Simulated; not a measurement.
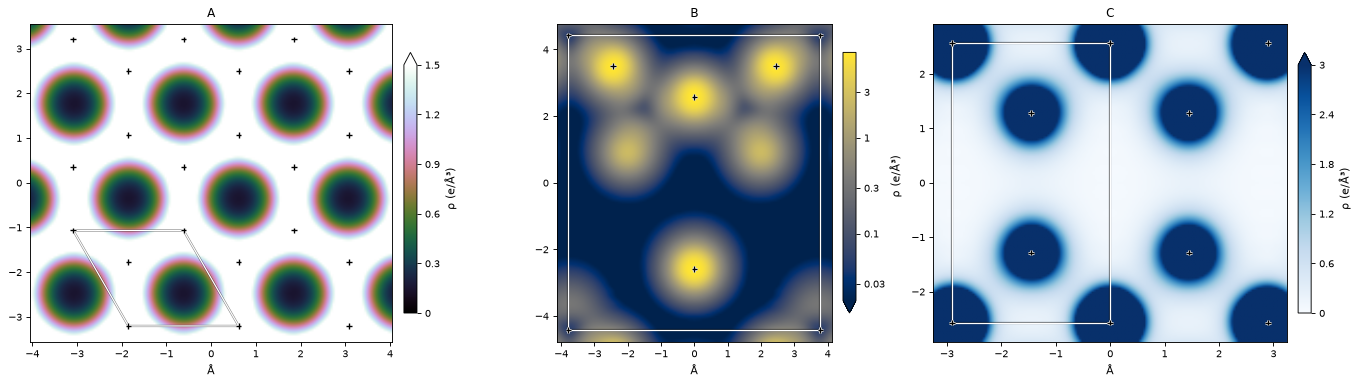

The valence pseudo-density of 3 systems, each on a plane through atoms (crosses mark nuclei in the plane).

These are results of an electronic-structure code, DFT PBE, scalar-relativistic, plane waves, PAW, not measurements.

System 1: SiO2, the (010) plane of the calculation cell. Space group P6₂22; a cell that goes back to a database of computed crystals (as listed there, or changed since), not necessarily the ambient phase.

System 2: C, the (001) plane of the conventional cell. Space group P6₃/mmc; a cell that goes back to a database of computed crystals (as listed there, or changed since), not necessarily the ambient phase.

```
C
1.0
     2.46653    0.00000    0.00000
    -1.23327    2.13608    0.00000
     0.00000    0.00000    8.46545
C
4
Cartesian
  0.0000 0.0000 2.1164
  0.0000 0.0000 6.3491
  0.0000 1.4241 2.1164
  1.2333 0.7120 6.3491
```

System 3: CuO, the (010) plane of the conventional cell. Space group P4₂/mmc; a cell that goes back to a database of computed crystals (as listed there, or changed since), not necessarily the ambient phase; computed pressure about 5 GPa in this cell; computed without spin polarisation.

```
Cu O
1.0
     2.05073   -2.05369    0.00000
     2.05073    2.05369    0.00000
     0.00000    0.00000    5.13905
Cu O
2 2
Direct
  0.00000 0.50000 0.00000
  0.50000 0.00000 0.50000
  0.50000 0.50000 0.25000
  0.50000 0.50000 0.75000
```

Match each panel to its system.

Panel A is system 2, C: the plane holds C. C–C (1.42 Å): ρ is about 2 e/Å³ halfway. Panel B is system 1, SiO2: the plane holds Si and O. Si–O (1.62 Å): ρ is about 1.2 e/Å³ halfway. Panel C is system 3, CuO: the plane holds Cu and O. Cu–O (1.94 Å): ρ is about 0.67 e/Å³ halfway.

Time and hardware: 3 timed runs behind this (inputs of 4 to 36 atoms) took 6.1 to 74 s of wall time each, on 1 to 4 threads of Arm Neoverse V1 or Arm Neoverse V2. Of these: PBE single point (36 atoms), 6.1 s on 4 threads; PBE cell relaxation (4 atoms), 20 s on 4 threads. Launch command of the longest: `dft run input.yaml --threads 1 --pin off --max-ram 2560MiB --backend cpu --events-out ev --progress --plain --runs-dir out`. The times give a sense of scale, and aren't a controlled comparison. The hosts were shared with other jobs. The program was a development build.
